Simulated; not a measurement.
**Al₁₁C₉ (charge −3): geometry relaxation (part 2 of 2)**

Continued. System: Al₁₁C₉ (defect cell, 20 atoms in the cell, total charge −3). Method: DFT PBEsol, scalar-relativistic, plane waves, PAW, no spin polarisation; cutoff 420 eV, 4×4×4 k-mesh, Gaussian smearing of 0.05 eV. The structure derives from an entry of the Crystallography Open Database. It belongs to a series of runs on one base structure; here: atom 3 (Al) set half-way to the vacancy, atoms relaxed in the symmetry of that start.

Geometry of the input (Å; fractional positions):
```
0.0000  -5.7818  0.0000
5.0071  -2.8909  0.0000
0.0000  -1.9273  8.3274
Al 0.2034  0.3333  0.3898
Al 0.8701  0.0000  0.3898
Al 0.6667  0.6667  0.5000
Al 0.4633  0.3333  0.6102
Al 0.1299  1.0000  0.6102
Al 0.3732  0.6667  0.8804
Al 0.0399  0.3333  0.8804
Al 0.7065  1.0000  0.8804
Al 0.9601  0.6667  0.1196
Al 0.6268  0.3333  0.1196
Al 0.2935  0.0000  0.1196
C  0.4500  0.6667  0.6500
C  0.1167  0.3333  0.6500
C  0.7833  1.0000  0.6500
C  0.8833  0.6667  0.3500
C  0.5500  0.3333  0.3500
C  0.2167  1.0000  0.3500
C  0.6667  0.6667  0.0000
C  0.3333  0.3333  0.0000
C  1.0000  0.0000  0.0000
```

```
SCF converged after 3 iterations
Free energy (F): -7961.331855 eV
Harris-Foulkes:  -7961.331855 eV  (|F-HF|=2.31e-9)
Internal energy: -7961.331316 eV  (E = F + TS)
E sigma→0 (E₀):  -7961.331585 eV
Entropy (-TS):   -0.000539 eV (-0.027 meV/atom)
Fermi energy:    8.201479 eV
--- Per-component energies (eV) ---
  E_band       = 171.448747
  E_kinetic    = 1117.475438
  E_local      = -1015.613529  (includes V_loc(G=0)·N_el)
  E_nonlocal   = 361.829601
  E_hartree    = 357.068740
  E_xc         = -900.598694
  E_vxc        = -903.646884  (∫ρ·V_xc dr)
  E_paw        = -5863.109595  (= ΣΔE_a)
  E_vpaw       = -102.732506  (= ΣTr[D̂ρ^β])
  E_aug_tail   = 0.000041  (compensation charges beyond the density's cutoff)
  E_ewald      = -2018.783752
  E_core_change = 0.400434  (= ΣΔE_core)
  E_smearing   = -0.000539  (= −TS)
  E_closure    = 0.000000  (closes the sum)
  E_deformation_potential = -47.804719  (in the stress; not in F)
  Σ components = -7961.331855   (vs F -7961.331855, Δ=0.00e0)
--- Forces (eV/Å), atoms counted from 1 ---
  atom   1  Al     0.00004696     0.01111634    -0.00727991
  atom   2  Al    -0.00004696     0.01111634    -0.00727991
  atom   3  Al     0.00000000     0.00000000     0.00000000
  atom   4  Al     0.00004696    -0.01111634     0.00727991
  atom   5  Al    -0.00004696    -0.01111634     0.00727991
  atom   6  Al     0.00000000    -0.00621568     0.00583546
  atom   7  Al     0.00037990    -0.00184993    -0.00990101
  atom   8  Al    -0.00037990    -0.00184993    -0.00990101
  atom   9  Al     0.00000000     0.00621568    -0.00583546
  atom  10  Al     0.00037990     0.00184993     0.00990101
  atom  11  Al    -0.00037990     0.00184993     0.00990101
  atom  12  C      0.00000000     0.00957416    -0.00878042
  atom  13  C     -0.00390308    -0.00317214     0.00132660
  atom  14  C      0.00390308    -0.00317214     0.00132660
  atom  15  C      0.00000000    -0.00957416     0.00878042
  atom  16  C     -0.00390308     0.00317214    -0.00132660
  atom  17  C      0.00390308     0.00317214    -0.00132660
  atom  18  C      0.00000000     0.00000000     0.00000000
  atom  19  C     -0.00813412     0.00000000     0.00000000
  atom  20  C      0.00813412     0.00000000     0.00000000
  max |Σ_I F_I| component: 3.47e-18 eV/Å
--- Stress (GPa, compression-positive) ---
      -11.557299       0.000000       0.000000
        0.000000     -11.288385       1.511195
        0.000000       1.511223      -9.170483
  P = ⅓ Tr σ = -10.6721 GPa (-106.721 kbar)
--- Band table (eV; the first three rows and the last of 24) ---
  k-point 0: bands = ["-6.4583", "-4.8406", "-3.6034", "-3.4554", "-3.2559", "-2.3605", "-2.2772", "-2.1919", "-2.1083", "0.5086", "0.6172", "0.7355", "0.8473", "1.8333", "1.9183", "2.2559", "2.4497", "3.0060", "3.2181", "3.3562", "3.6876", "3.9439", "4.0144", "4.9085", "5.0451", "5.2961", "5.7421", "5.9446", "6.0085", "6.1023", "6.5516", "7.0211", "7.5202", "7.6395", "7.9786", "8.1262", "9.1957", "9.4574", "10.1191", "10.5186", "10.8917", "11.1032", "11.8368", "12.2940", "12.5961", "12.6347", "12.7881", "13.0116", "13.2661", "13.5756", "13.7778", "13.8357", "14.1075", "14.1708", "14.4705", "15.1687"]
  k-point 1: bands = ["-6.4209", "-5.0321", "-3.5298", "-3.2584", "-3.2457", "-2.3575", "-2.2720", "-2.1854", "-2.1073", "0.4999", "0.6017", "0.6867", "0.7621", "0.8610", "2.1017", "2.5761", "3.0184", "3.0186", "3.2253", "3.4320", "3.7956", "4.1278", "4.2795", "4.8183", "4.8340", "5.2552", "5.7466", "5.8651", "5.9939", "6.1196", "6.3019", "6.6322", "7.5219", "7.6462", "7.9391", "8.1410", "9.1272", "9.6795", "10.1734", "10.4930", "10.8649", "11.4540", "11.9569", "12.2635", "12.6689", "12.7299", "12.7744", "12.8342", "13.4816", "13.5507", "13.9347", "13.9595", "14.0163", "14.1047", "14.2688", "14.7931"]
  k-point 2: bands = ["-6.3782", "-5.1912", "-3.5208", "-3.2610", "-2.9888", "-2.3531", "-2.2668", "-2.1725", "-2.1064", "0.1648", "0.4995", "0.6110", "0.7475", "0.8585", "2.0299", "2.6815", "2.8777", "2.9433", "3.5116", "3.7737", "4.1704", "4.3533", "4.6733", "4.8022", "4.8219", "5.1696", "5.2242", "5.7529", "5.8815", "5.9116", "6.0750", "6.5515", "7.5104", "7.6673", "7.9046", "8.1307", "9.2621", "10.0257", "10.1242", "10.1723", "10.8220", "11.7971", "12.1283", "12.3440", "12.6143", "12.7714", "12.8195", "13.0933", "13.5062", "13.7434", "13.7653", "13.8528", "13.8944", "14.1795", "14.2243", "14.3712"]
  k-point 23: bands = ["-5.5229", "-4.5854", "-4.4812", "-4.3728", "-3.3771", "-3.0922", "-2.3707", "-2.2653", "-2.1574", "0.3625", "0.3769", "1.0929", "1.7370", "2.2918", "2.4273", "3.0948", "3.1232", "3.6583", "3.7540", "3.8065", "4.0248", "4.2332", "4.6464", "4.7651", "4.8878", "5.2680", "5.3211", "5.3885", "5.8748", "6.0160", "6.3928", "6.4076", "6.7059", "7.3757", "7.4175", "7.7539", "9.3597", "9.4192", "9.6942", "10.4075", "10.8459", "10.9671", "11.0560", "11.6691", "11.9634", "12.3975", "12.4065", "12.8067", "13.4822", "13.5450", "13.5623", "14.0948", "14.1461", "14.4714", "14.7355", "14.9057"]
--- Relaxed structure (6 steps of the walk, 6 accepted, 0 SCFs on fresh bases) ---
  F+E_penalty+E_count = -7961.33185453 eV   max|allowed force component| = 1.112e-2 eV/Å
  atoms:
    - { symbol: Al, position: [0.20939175373576566, 0.3393655992229737, 0.3954306542609866] }
    - { symbol: Al, position: [0.8820906862920728, -0.006032265889640415, 0.3954306542609866] }
    - { symbol: Al, position: [0.6666666666666669, 0.6666666666666666, 0.5] }
    - { symbol: Al, position: [0.4512426470412606, 0.3393655992229737, 0.6045693457390134] }
    - { symbol: Al, position: [0.12394157959756774, 0.9939677341103595, 0.6045693457390134] }
    - { symbol: Al, position: [0.37830722414452955, 0.6666666666666666, 0.8925851089423534] }
    - { symbol: Al, position: [0.03162723356991304, 0.33149571435367203, 0.8674657703177882] }
    - { symbol: Al, position: [0.6964562812569186, 1.0018376189796612, 0.8674657703177882] }
    - { symbol: Al, position: [0.9550261091888042, 0.6666666666666666, 0.10741489105764665] }
    - { symbol: Al, position: [0.636877052076415, 0.33149571435367203, 0.13253422968221198] }
    - { symbol: Al, position: [0.30170609976342044, 0.00183761897966127, 0.13253422968221198] }
    - { symbol: C, position: [0.4059679932964031, 0.6666666666666666, 0.6748187612640694] }
    - { symbol: C, position: [0.10523013033047493, 0.3304897300995768, 0.6420746529010208] }
    - { symbol: C, position: [0.7690531937633854, 1.0028436032337564, 0.6420746529010208] }
    - { symbol: C, position: [0.9273653400369305, 0.6666666666666666, 0.32518123873593086] }
    - { symbol: C, position: [0.5642801395699485, 0.3304897300995768, 0.3579253470989793] }
    - { symbol: C, position: [0.2281032030028587, 1.0028436032337564, 0.3579253470989793] }
    - { symbol: C, position: [0.6666666666666667, 0.6666666666666666, -1.0415707118533293e-20] }
    - { symbol: C, position: [0.33705008073739456, 0.32589983852521087, -1.0415707118533293e-20] }
    - { symbol: C, position: [0.9962832525959388, 0.00743349480812248, -1.0415707118562896e-20] }
```

## Trajectory as extended XYZ (Å, eV, eV/Å), 6 frames, from step=1 to step=6
```
20
Lattice="0.0000 -5.7818 0.0000 5.0071 -2.8909 0.0000 0.0000 -1.9273 8.3274" Properties=species:S:1:pos:R:3:forces:R:3 step=1 energy=-7958.28207
Al    1.6690   -2.8909    3.2458    0.2193  -0.2449   0.7678
Al    0.0000   -5.7818    3.2458   -0.2193  -0.2449   0.7678
Al    3.3381   -6.7454    4.1637    0.0000   0.0000   0.0000
Al    1.6690   -4.8181    5.0816    0.2193   0.2449  -0.7678
Al    5.0071   -4.8181    5.0816   -0.2193   0.2449  -0.7678
Al    3.3381   -5.7818    7.3318    0.0000  -0.5129  -0.9192
Al    1.6690   -2.8909    7.3318    0.4048   0.2691  -1.4247
Al    5.0071   -8.6726    7.3318   -0.4048   0.2691  -1.4247
Al    3.3381   -7.7090    0.9956    0.0000   0.5129   0.9192
Al    1.6690   -4.8181    0.9956    0.4048  -0.2691   1.4247
Al    0.0000   -1.9273    0.9956   -0.4048  -0.2691   1.4247
C     3.3381   -5.7818    5.4126    0.0000   6.5452   9.3741
C     1.6690   -2.8909    5.4126   -0.4982  -0.0490   0.3188
C     5.0071   -8.6726    5.4126    0.4982  -0.0490   0.3188
C     3.3381   -7.7090    2.9148    0.0000  -6.5452  -9.3741
C     1.6690   -4.8181    2.9148   -0.4982   0.0490  -0.3188
C     5.0071   -4.8181    2.9148    0.4982   0.0490  -0.3188
C     3.3381   -5.7818    0.0000    0.0000   0.0000   0.0000
C     1.6690   -2.8909    0.0000    0.2217   0.0000   0.0000
C     0.0000   -5.7818    0.0000   -0.2217   0.0000   0.0000
20
Lattice="0.0000 -5.7818 0.0000 5.0071 -2.8909 0.0000 0.0000 -1.9273 8.3274" Properties=species:S:1:pos:R:3:forces:R:3 step=2 energy=-7960.30895
Al    1.6859   -2.9260    3.2670    0.1213   0.0900   0.4892
Al   -0.0168   -5.8169    3.2670   -0.1213   0.0900   0.4892
Al    3.3381   -6.7454    4.1637    0.0000   0.0000   0.0000
Al    1.6859   -4.7830    5.0605    0.1213  -0.0900  -0.4892
Al    4.9903   -4.7830    5.0605   -0.1213  -0.0900  -0.4892
Al    3.3381   -5.7937    7.3688    0.0000  -0.3349  -0.6012
Al    1.6878   -2.8726    7.2815    0.0240   0.2043  -0.6685
Al    4.9884   -8.6544    7.2815   -0.0240   0.2043  -0.6685
Al    3.3381   -7.6971    0.9587    0.0000   0.3349   0.6012
Al    1.6878   -4.8364    1.0459    0.0240  -0.2043   0.6685
Al   -0.0188   -1.9455    1.0459   -0.0240  -0.2043   0.6685
C     3.3381   -5.7182    5.4944    0.0000   3.3809   4.6185
C     1.6353   -2.8657    5.3913   -0.0339   0.0266   0.0690
C     5.0409   -8.6474    5.3913    0.0339   0.0266   0.0690
C     3.3381   -7.7726    2.8331    0.0000  -3.3809  -4.6185
C     1.6353   -4.8434    2.9361   -0.0339  -0.0266  -0.0690
C     5.0409   -4.8434    2.9361    0.0339  -0.0266  -0.0690
C     3.3381   -5.7818    0.0000    0.0000   0.0000   0.0000
C     1.6567   -2.8909    0.0000    0.1665   0.0000   0.0000
C     0.0124   -5.7818    0.0000   -0.1665   0.0000   0.0000
20
Lattice="0.0000 -5.7818 0.0000 5.0071 -2.8909 0.0000 0.0000 -1.9273 8.3274" Properties=species:S:1:pos:R:3:forces:R:3 step=3 energy=-7961.29546
Al    1.6951   -2.9440    3.3053   -0.0176  -0.0597  -0.0806
Al   -0.0261   -5.8348    3.3053    0.0176  -0.0597  -0.0806
Al    3.3381   -6.7454    4.1637    0.0000   0.0000   0.0000
Al    1.6951   -4.7650    5.0221   -0.0176   0.0597   0.0806
Al    4.9811   -4.7650    5.0221    0.0176   0.0597   0.0806
Al    3.3381   -5.8268    7.4095    0.0000  -0.0001   0.0491
Al    1.6727   -2.8239    7.2168   -0.0843   0.0157   0.2422
Al    5.0034   -8.6057    7.2168    0.0843   0.0157   0.2422
Al    3.3381   -7.6640    0.9180    0.0000   0.0001  -0.0491
Al    1.6727   -4.8851    1.1106   -0.0843  -0.0157  -0.2422
Al   -0.0037   -1.9942    1.1106    0.0843  -0.0157  -0.2422
C     3.3381   -5.5707    5.5839    0.0000   0.0164   0.6558
C     1.6465   -2.8209    5.3468    0.0073   0.0870   0.0451
C     5.0297   -8.6026    5.3468   -0.0073   0.0870   0.0451
C     3.3381   -7.9201    2.7435    0.0000  -0.0164  -0.6558
C     1.6465   -4.8881    2.9806    0.0073  -0.0870  -0.0451
C     5.0297   -4.8881    2.9806   -0.0073  -0.0870  -0.0451
C     3.3381   -5.7818    0.0000    0.0000   0.0000   0.0000
C     1.6388   -2.8909    0.0000   -0.0257   0.0000   0.0000
C     0.0303   -5.7818    0.0000    0.0257   0.0000   0.0000
20
Lattice="0.0000 -5.7818 0.0000 5.0071 -2.8909 0.0000 0.0000 -1.9273 8.3274" Properties=species:S:1:pos:R:3:forces:R:3 step=4 energy=-7961.32452
Al    1.7022   -2.9551    3.2878   -0.0120   0.0038   0.0425
Al   -0.0331   -5.8460    3.2878    0.0120   0.0038   0.0425
Al    3.3381   -6.7454    4.1637    0.0000   0.0000   0.0000
Al    1.7022   -4.7539    5.0397   -0.0120  -0.0038  -0.0425
Al    4.9740   -4.7539    5.0397    0.0120  -0.0038  -0.0425
Al    3.3381   -5.8404    7.4474    0.0000   0.0124  -0.1008
Al    1.6535   -2.8058    7.2209    0.0409  -0.0142  -0.0257
Al    5.0227   -8.5875    7.2209   -0.0409  -0.0142  -0.0257
Al    3.3381   -7.6504    0.8801    0.0000  -0.0124   0.1008
Al    1.6535   -4.9032    1.1066    0.0409   0.0142   0.0257
Al    0.0156   -2.0124    1.1066   -0.0409   0.0142   0.0257
C     3.3381   -5.5796    5.6326    0.0000   0.0228  -0.1059
C     1.6573   -2.7962    5.3443    0.0033  -0.0286  -0.0233
C     5.0189   -8.5779    5.3443   -0.0033  -0.0286  -0.0233
C     3.3381   -7.9111    2.6948    0.0000  -0.0228   0.1059
C     1.6573   -4.9128    2.9831    0.0033   0.0286   0.0233
C     5.0189   -4.9128    2.9831   -0.0033   0.0286   0.0233
C     3.3381   -5.7818    0.0000    0.0000   0.0000   0.0000
C     1.6151   -2.8909    0.0000    0.1925   0.0000   0.0000
C     0.0539   -5.7818    0.0000   -0.1925   0.0000   0.0000
20
Lattice="0.0000 -5.7818 0.0000 5.0071 -2.8909 0.0000 0.0000 -1.9273 8.3274" Properties=species:S:1:pos:R:3:forces:R:3 step=5 energy=-7961.33185
Al    1.6993   -2.9538    3.2929    0.0001   0.0111  -0.0073
Al   -0.0302   -5.8447    3.2929   -0.0001   0.0111  -0.0073
Al    3.3381   -6.7454    4.1637    0.0000   0.0000   0.0000
Al    1.6993   -4.7552    5.0345    0.0001  -0.0111   0.0073
Al    4.9769   -4.7552    5.0345   -0.0001  -0.0111   0.0073
Al    3.3381   -5.8348    7.4329    0.0000  -0.0061   0.0057
Al    1.6598   -2.8130    7.2238    0.0003  -0.0019  -0.0099
Al    5.0163   -8.5948    7.2238   -0.0003  -0.0019  -0.0099
Al    3.3381   -7.6560    0.8945    0.0000   0.0061  -0.0057
Al    1.6598   -4.8960    1.1037    0.0003   0.0019   0.0099
Al    0.0092   -2.0051    1.1037   -0.0003   0.0019   0.0099
C     3.3381   -5.5750    5.6195    0.0000   0.0096  -0.0087
C     1.6548   -2.8013    5.3468   -0.0039  -0.0032   0.0014
C     5.0214   -8.5830    5.3468    0.0039  -0.0032   0.0014
C     3.3381   -7.9158    2.7079    0.0000  -0.0096   0.0087
C     1.6548   -4.9077    2.9806   -0.0039   0.0032  -0.0014
C     5.0214   -4.9077    2.9806    0.0039   0.0032  -0.0014
C     3.3381   -5.7818    0.0000    0.0000   0.0000   0.0000
C     1.6318   -2.8909    0.0000   -0.0081   0.0000   0.0000
C     0.0372   -5.7818    0.0000    0.0081   0.0000   0.0000
20
Lattice="0.0000 -5.7818 0.0000 5.0071 -2.8909 0.0000 0.0000 -1.9273 8.3274" Properties=species:S:1:pos:R:3:forces:R:3 step=6 energy=-7961.33186
Al    1.6993   -2.9538    3.2929    0.0000   0.0111  -0.0073
Al   -0.0302   -5.8447    3.2929    0.0000   0.0111  -0.0073
Al    3.3381   -6.7454    4.1637    0.0000   0.0000   0.0000
Al    1.6993   -4.7552    5.0345    0.0000  -0.0111   0.0073
Al    4.9769   -4.7552    5.0345    0.0000  -0.0111   0.0073
Al    3.3381   -5.8348    7.4329    0.0000  -0.0062   0.0058
Al    1.6598   -2.8130    7.2238    0.0004  -0.0019  -0.0099
Al    5.0163   -8.5948    7.2238   -0.0004  -0.0019  -0.0099
Al    3.3381   -7.6560    0.8945    0.0000   0.0062  -0.0058
Al    1.6598   -4.8960    1.1037    0.0004   0.0019   0.0099
Al    0.0092   -2.0051    1.1037   -0.0004   0.0019   0.0099
C     3.3381   -5.5750    5.6195    0.0000   0.0096  -0.0088
C     1.6548   -2.8013    5.3468   -0.0039  -0.0032   0.0013
C     5.0214   -8.5830    5.3468    0.0039  -0.0032   0.0013
C     3.3381   -7.9158    2.7079    0.0000  -0.0096   0.0088
C     1.6548   -4.9077    2.9806   -0.0039   0.0032  -0.0013
C     5.0214   -4.9077    2.9806    0.0039   0.0032  -0.0013
C     3.3381   -5.7818    0.0000    0.0000   0.0000   0.0000
C     1.6318   -2.8909    0.0000   -0.0081   0.0000   0.0000
C     0.0372   -5.7818    0.0000    0.0081   0.0000   0.0000
```

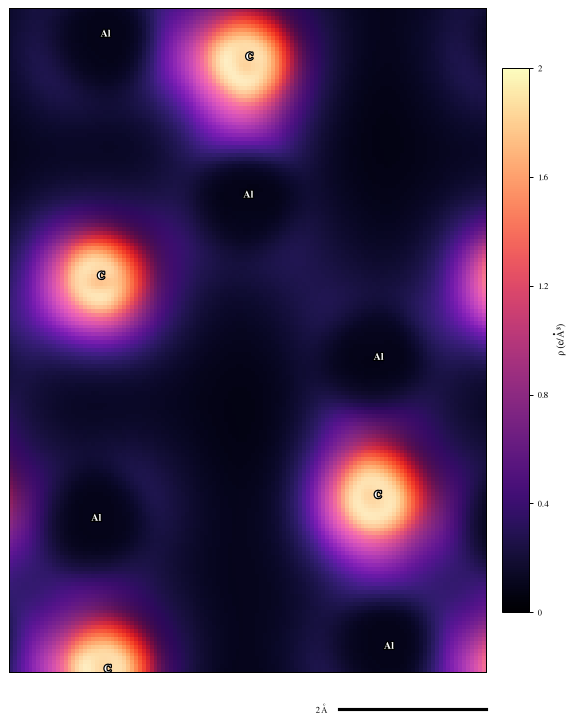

Fig. 1: Valence charge density (pseudo) on the (010) plane of the calculation cell. The section cuts through Al and C sites. Al–C (1.88 Å): ρ is about 0.71 e/Å³ halfway. Al–C (1.98 Å): ρ is about 0.62 e/Å³ halfway. Al–C (2.06 Å): ρ is about 0.52 e/Å³ halfway. Away from the nuclei the density in this plane falls to 0.05 e/Å³ at its lowest. The fields are those of the smooth PAW valence density.

The PBEsol relaxation behind this (20 atoms in its input) took 41 s of wall time on 4 threads of Arm Neoverse V1, with a peak memory of 0.79 GiB. Launch command: `dft run input.yaml --threads 4 --pin off --max-ram 9216MiB --backend cpu --events-out ev --progress --plain --runs-dir out`. The host was shared, so the time is rough. The program was a development build.
